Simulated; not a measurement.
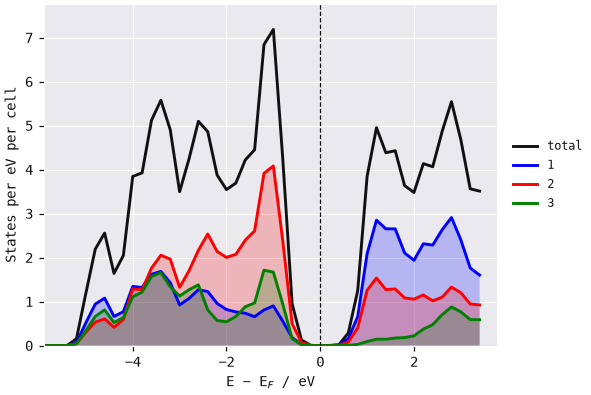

Density of states. Energies are counted from the Fermi level. The partial curves are projected on Löwdin-orthogonalised atomic shells.

Structure: Bi₂Te₂S, space group R-3m, 5 atoms in the cell.

Level of theory: DFT, PBE, PAW with the program's default frozen-core files, scalar-relativistic, no spin polarisation, 7×7×7 k mesh, 420 eV cutoff, Fermi-Dirac smearing of 0.03 eV.

> The numbered curves are projections. Which is which? The candidates: Bi 6p, S 3p, Te 5p.

1 is Bi 6p; 2 is Te 5p; 3 is S 3p.

> Is there a gap at the Fermi level, and how wide?

There is a gap; over the k points computed it is 0.23 eV.

The atoms aren't at rest in this cell (largest force 0.7 eV/Å), so the relaxed material can differ. Spin-orbit coupling is left out, which matters for Bi and Te.

Cost: the run behind this (5 atoms in its input) took 30 s of wall time on 2 threads (processor not recorded). The program was a development build.
